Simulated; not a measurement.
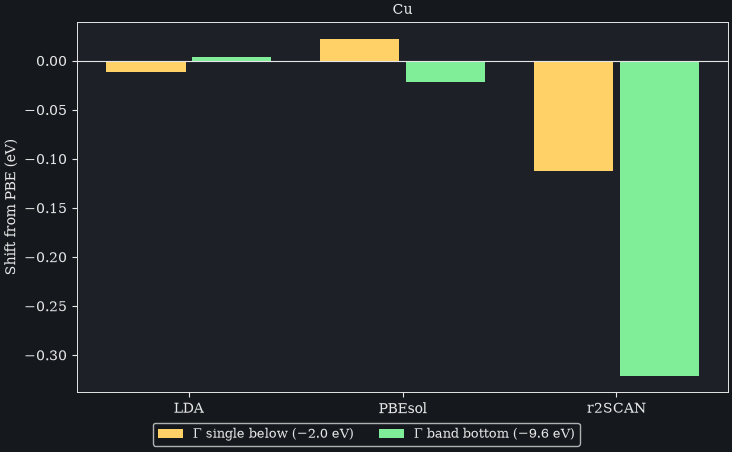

Levels near the Fermi level of Cu, space group I4/mmm (No. 139), 1 atom in the primitive cell (a = 2.886 Å, c = 2.752 Å (tetragonal axes)), a metal, by four methods on one cell, as shifts from PBE. Each level is counted from the Fermi level of its run and named by k point, degeneracy (spin aside) and side; the legend gives its PBE energy; the band bottom is the lowest valence level above the core-like shells. The cell is at 7 GPa in PBE.

### Which method departs most from PBE, and how?

r2SCAN: it moves Γ single below by −0.11 eV and Γ band bottom by −0.32 eV. At these levels the other methods stay within 0.02 eV of PBE.

### How does the occupied bandwidth compare?

The Fermi level lies 9.59 eV (LDA), 9.59 eV (PBE), 9.61 eV (PBEsol) and 9.91 eV (r2SCAN) above the band bottom.

```csv
method,Γ single below (eV),Γ band bottom (eV)
LDA,−1.97,−9.59
PBE,−1.96,−9.59
PBEsol,−1.94,−9.61
r2SCAN,−2.07,−9.91
```

Settings. LDA: all-electron LAPW, 13×13×13 k mesh, Fermi-Dirac smearing of 0.05 eV. PBE: all-electron LAPW, 13×13×13 k mesh, Gaussian smearing of 0.1 eV. PBEsol: all-electron LAPW, 13×13×13 k mesh, Fermi-Dirac smearing of 0.05 eV. r2SCAN: all-electron LAPW, 13×13×13 k mesh, Fermi-Dirac smearing of 0.05 eV. No run carries moments or holds spin-orbit coupling.

This isn't the form of Cu at room conditions, which is fcc. The meshes or smearings differ, which moves the Fermi levels.

Wall-clock times: LDA single point, 12 s; PBEsol band structure, 14 s; r2SCAN single point, 14 s; PBE single point, 14 s. They ran on one thread of Arm Neoverse V1. Launch command: `dft run input.yaml --threads 1 --pin off --max-ram 3072MiB --backend cpu --events-out ev --progress --plain --runs-dir out`. This isn't a like-for-like benchmark. The hosts were shared with other jobs. The program was a development build.
